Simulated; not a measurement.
Structure data:

Space group F-43m (No. 216). a = 5.998 Å, b = 5.998 Å, c = 5.998 Å, α = 90.00°, β = 90.00°, γ = 90.00°
```
atom  site  symmetry       x       y       z
  In    4a      -43m  0.0000  0.0000  0.0000
  Sb    4c      -43m  0.2500  0.7500  0.7500
```

Work out the structure from the coordinates.

Answer. Chemical formula InSb. The space group is F-43m (No. 216); the lattice is face-centred cubic. The arrangement is known as zinc blende (sphalerite type). There are 8 atoms in the cell: 4 In, 4 Sb. Each In atom has four Sb in a tetrahedral arrangement at 2.60 Å around it. About every Sb there are four In in a tetrahedral arrangement at 2.60 Å. The bonds build a three-dimensional framework.

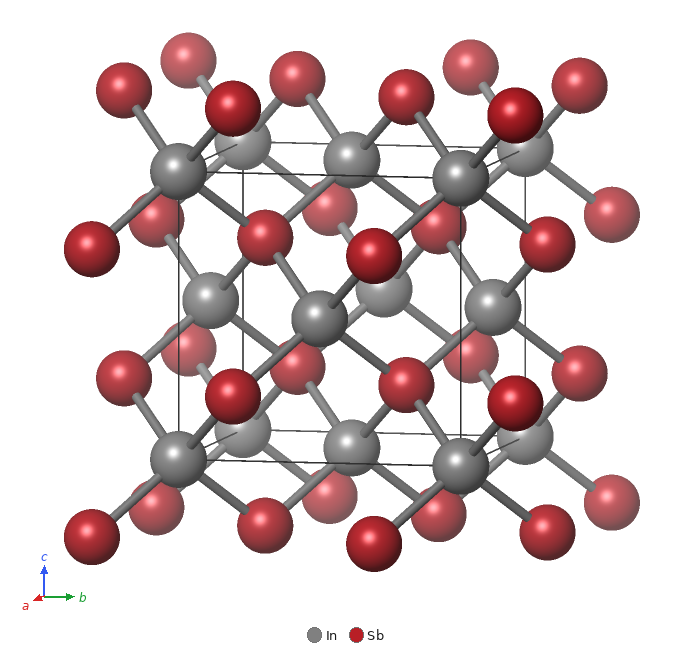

Structure drawing (ball-and-stick), viewed slightly off an axis. The edges of the conventional unit cell are marked. The bonded neighbours beyond the faces are included. Colours: indium grey, antimony red.

Origin of the cell: a structure as deposited in the Crystallography Open Database. The cell was then strained or its atoms displaced on purpose. It went into a calculation with the program.

At this level of theory the cell isn't at rest (compressed, at 19 GPa), so its distances can differ from those at equilibrium, the more so the softer the solid.

The PBEsol single point behind this (2 atoms in its input) took 5.7 s of wall time on 2 threads of AMD EPYC 7R43 (Zen 3), with a peak memory of 0.51 GiB. The command was `dft run input.yaml --threads 2 --pin off --max-ram 5120MiB --backend cpu --events-out ev --progress --plain --runs-dir out`. The host was shared, and the program was a development build.
